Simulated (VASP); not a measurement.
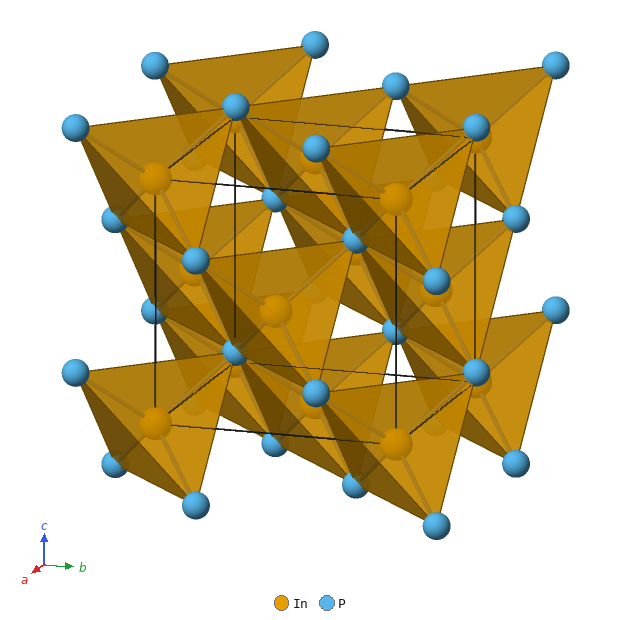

InP, zinc blende type, space group F-43m (No. 216), a = 5.861 Å, b = 5.861 Å, c = 5.861 Å, α = 90.00°, β = 90.00°, γ = 90.00°. An orthographic polyhedral view of the structure, slightly off an axis. The wireframe shows the conventional unit cell. A few atoms beyond the faces are included. This one geometry was run with four functionals. The cell is a structure as deposited in the Crystallography Open Database.

Alike in all runs: VASP 6.6.1; cutoff 520 eV; k mesh 7 × 7 × 7 on the run's cell of 2 atoms; occupations fermi-dirac, width 0.02 eV; no spin polarisation; no spin-orbit coupling. LDA runs use LDA potentials, the others PBE ones.

| level | pressure (GPa) | gap (eV) |
| --- | --- | --- |
| r2SCAN | 1.5 | 1.17 |
| PBE | 3.3 | 0.71 |
| PBEsol | ? | ? |
| LDA | -1.2 | 0.51 |

**Fill in the row of PBEsol.**

Pressure 0.6 GPa; gap 0.61 eV. That is between LDA and r2SCAN in pressure.

**Order the levels by the equilibrium volume that these pressures point to, smallest first.**

LDA (-1.2 GPa), PBEsol (0.6 GPa), r2SCAN (1.5 GPa), PBE (3.3 GPa). A higher pressure at one volume points to a larger equilibrium volume, as long as the bulk moduli are alike; rows a few tenths of a GPa apart can't be told apart.

Gaps are the least found on the k-mesh, which misses some points of high symmetry; where the band edges lie there, the true gap is smaller, at times by an eV.

Caveat: rows whose functional differs from that of their potentials carry a shift in pressure and volume, which can reorder them; semilocal functionals give gaps below the measured ones.

Wall-clock times with 2 atoms in the input: LDA single point, 9.8 s; PBE single point, 10 s; PBEsol single point, 11 s; r2SCAN single point, 53 s. They ran on 4 MPI ranks of Intel Xeon Platinum 8375C (Ice Lake). Launch command: `mpirun -np 4 vasp_std > vasp.out`. The times give a sense of scale, and aren't a controlled comparison. The hosts were shared with other jobs.
